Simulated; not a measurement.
Take the following structure.

```xyz
8
Lattice="5.8670 0.0000 0.0000 0.0000 5.8670 0.0000 0.0000 0.0000 5.8670" Properties=species:S:1:pos:R:3 pbc="T T T"
Yb    0.0000    0.0000    0.0000
Se    2.9335    0.0000    0.0000
Yb    0.0000    2.9335    2.9335
Se    2.9335    2.9335    2.9335
Yb    2.9335    0.0000    2.9335
Se    0.0000    0.0000    2.9335
Yb    2.9335    2.9335    0.0000
Se    0.0000    2.9335    0.0000
```

Q: Say what kind of structure these coordinates give.

A: The stoichiometry is YbSe. The structure has Fm-3m (No. 225) symmetry and a face-centred cubic lattice. In terms of structure types, this is rock salt (NaCl type). One cell contains 4 Yb, 4 Se, 8 atoms in all. Each Yb atom is coordinated by six Se in an octahedral arrangement at 2.93 Å. Se is linked to six Yb in an octahedral arrangement at 2.93 Å. The bonds build a three-dimensional framework.

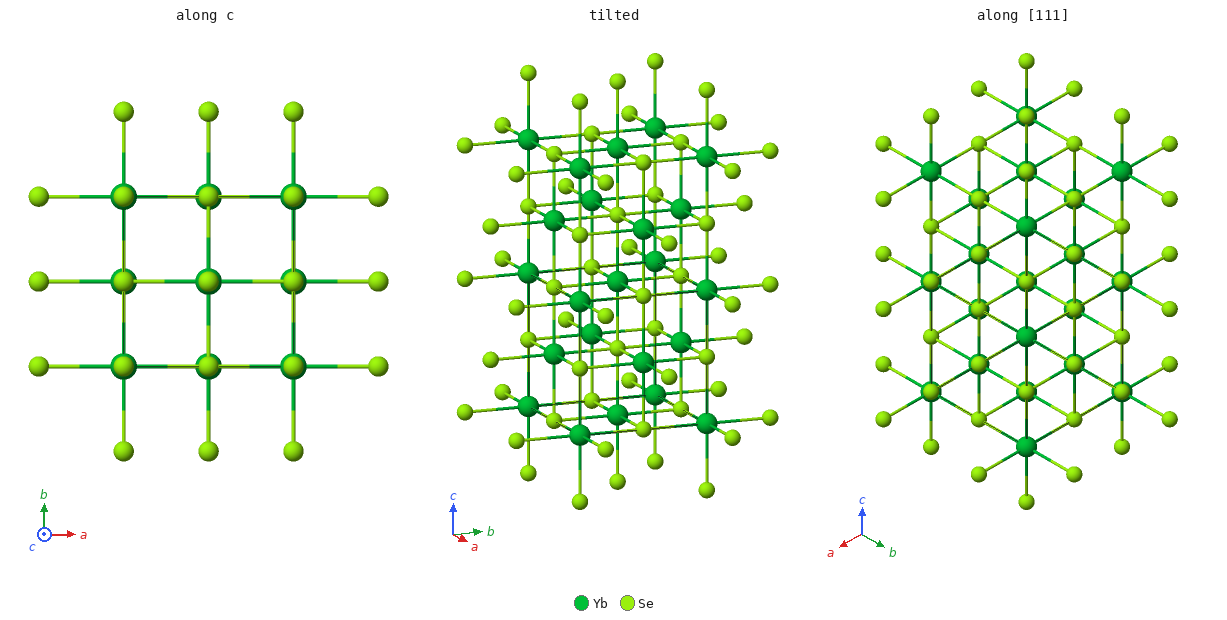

Crystal structure, ball-and-stick style, seen along the c axis, slightly off an axis and along [111]. Shown are 1×1×2 repeats of the conventional unit cell, one of them outlined in solid lines. Some atoms of the next cells are drawn as well.

The structure comes from a structure as deposited in the Crystallography Open Database. Earlier steps of the study may have refined or changed the cell and positions. It went into a calculation with the program.

The run behind this (4 atoms in its input) needed 15 s of wall time on 2 threads (processor not recorded). The program was a development build.
